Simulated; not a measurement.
The coordinates of a crystal:

```xyz
8
Lattice="5.1425 0.0000 0.0000 0.0000 3.6087 0.0000 -1.1959 0.0000 9.1482" Properties=species:S:1:pos:R:3 pbc="T T T"
Hf    0.6875    2.7065    5.9535
Hf    3.2591    0.9022    3.1947
S     4.2959    2.7065    1.6395
S    -0.3493    0.9022    7.5087
S     0.6875    0.9022    4.1017
S     3.2591    2.7065    5.0465
S     1.7281    0.9022    7.5066
S     2.2185    2.7065    1.6416
```

> What would you see if this were drawn?

The material is HfS₃. The atoms follow space group P2_1/m (No. 11); the Bravais lattice is primitive monoclinic. Cell content 2 Hf, 6 S; Z = 2. Around each Hf lie eight S at 2.59 to 2.73 Å. S takes three kinds of site: 2e with two Hf and one S in a trigonal pyramidal arrangement (2.60 Å to Hf, 2.08 Å to S); 2e with four Hf at 2.59 to 2.73 Å; 2e with two Hf and one S in a trigonal pyramidal arrangement (2.60 Å to Hf, 2.08 Å to S). Some metal-metal contacts may not be counted. The contacts within bonding distance build HfS3 layers parallel to (001).

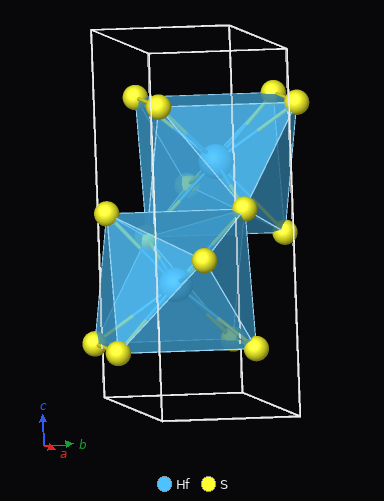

Structure drawing (polyhedral), viewed slightly off an axis. Atoms at the boundary of the conventional unit cell (the box) are drawn once for each face, edge or corner they touch. A few atoms beyond the faces are included.

The cell started as a structure listed in the Materials Project. A relaxation with the program, DFT r2SCAN, scalar-relativistic, plane waves, PAW gave the geometry drawn.

Cost: a run of the r2SCAN cell relaxation behind this (8 atoms in its input) took 2.8 min of wall time on 2 threads of Arm Neoverse V2, with a peak memory of 1.2 GiB. The command was `dft run input.yaml --threads 2 --pin off --max-ram 5120MiB --backend cpu --events-out ev --progress --plain --runs-dir out`. The host was shared with other jobs. The program was a development build.
